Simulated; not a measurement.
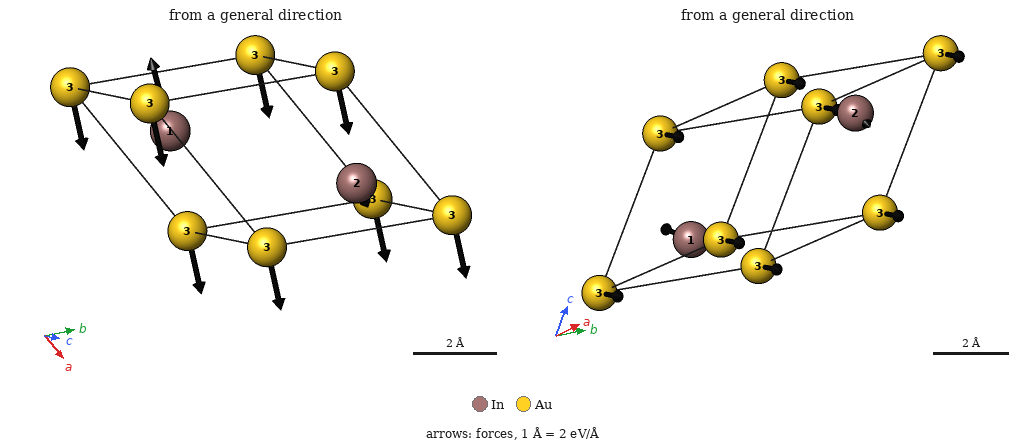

This spheres-only model is shown from two general directions. The parallelepiped is the simulation cell. The arrows are the computed forces on the atoms.

System: In2Au. Run with DFT PBE, scalar-relativistic, plane waves, PAW and these settings: E_cut = 420 eV, a 10×10×10 mesh of k-points, Gaussian smearing of 0.1 eV, no spin polarisation.

> Is the structure at rest?

No. The atoms still feel forces of up to about 2.9 eV/Å, far above a usual threshold of 0.01 to 0.03 eV/Å.

> Identify the atom with the maximum force.

In1, about 2.9 eV/Å.

The structure comes from a structure as deposited in the Crystallography Open Database. The cell was then strained or its atoms displaced on purpose. It was run through an electronic-structure code as a DFT input.

Time and hardware: the PBE single point behind this (3 atoms in its input) took 3.1 min on one thread (processor not recorded). The program was a development build.
